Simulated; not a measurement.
# Run report: W, geometry relaxation

W (slab, 4 atoms in the cell), set up with DFT, PBE, plane waves, PAW, PAW set soft_1.

The structure derives from an entry of the Crystallography Open Database. The input holds or restrains some coordinates.

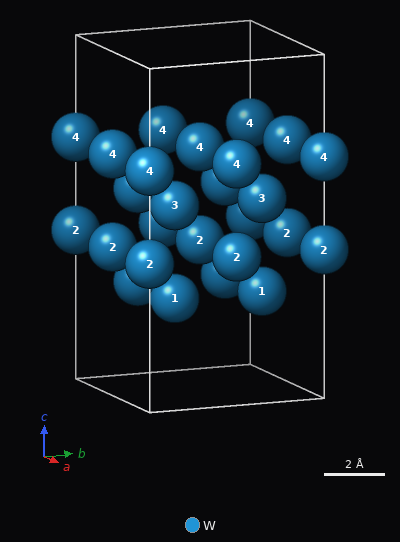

**Figure 1.** The structure as given in the input (spheres-only view of the 2 × 2 repeat of the cell, with the vacuum cut short, seen slightly off an axis; atoms are numbered from 1 in the order of the input). An atom can appear more than once, as a periodic image.

The input:
```yaml
crystal:
  lattice:
    - [3.1836991704, 0.0, 0.0]
    - [0.0, 3.1836991704, 0.0]
    - [0.0, 0.0, 18.7755487556]
  atoms:
    - { symbol: W, position: [0.5, 0.5, 0.3728253214] }
    - { symbol: W, position: [0.0, 0.0, 0.4576084405] }
    - { symbol: W, position: [0.5, 0.5, 0.5423915595] }
    - { symbol: W, position: [0.0, 0.0, 0.6271746786] }
basis:
  ecutwfc: 420
kpoints:
  mp_grid: { grid: [9, 9, 1] }
hamiltonian:
  xc: pbe
  pseudopotentials: { kind: paw, paw: { folder: soft_1 } }
scf:
  occupations: { method: fermi_dirac, width: 0.3 }
  n_extra_bands: 0
  max_iter: 50
output:
  forces: true
  eigenvalues: true
relax:
  adjacent_minimum: "off"
  f_tol: 0.03
  max_steps: 50
  constraints: [{ sites: [0, 1] }]
efield:
  axis: 3
  dipole_correction: true
  ramp_width: 0.04
```

Run on 8 threads of Arm Neoverse N1, 98 GiB of memory available, shared host.

Run as:
```bash
dft run input.yaml --threads 8 --pin off --max-ram 22528MiB --backend cpu --events-out ev --progress --plain --runs-dir out
```

Log:
```
Error: inconsistent input (scf.n_extra_bands, scf.occupations.method): n_bands = 28 leaves no empty band above the 28 bands per channel that the deck's 56 electrons occupy, and the occupations search for the Fermi level (a smearing at a finite width, or tetrahedra): a level found among occupied bands alone can fill a metal as an insulator; raise scf.n_extra_bands until at least 29 bands are solved (omitted, it auto-derives to 39) (see scf.n_extra_bands in the input reference)
```

Outcome:

```json
{"quantity": "outcome", "value": "refused by the program"}
```

This input holds a deliberate fault: too few bands (`scf.n_extra_bands` and `scf.occupations`). Smearing needs empty bands above the Fermi level. The program refused the input: “inconsistent input (scf.n_extra_bands, scf.occupations.method): n_bands = 28 leaves no empty band above the 28 bands per channel that the deck's 56 electrons occupy, and the occupations search for the Fermi level (a smearing at a finite width, or tetrahedra): a level found among occupied bands alone can fill a metal as an insulator …”
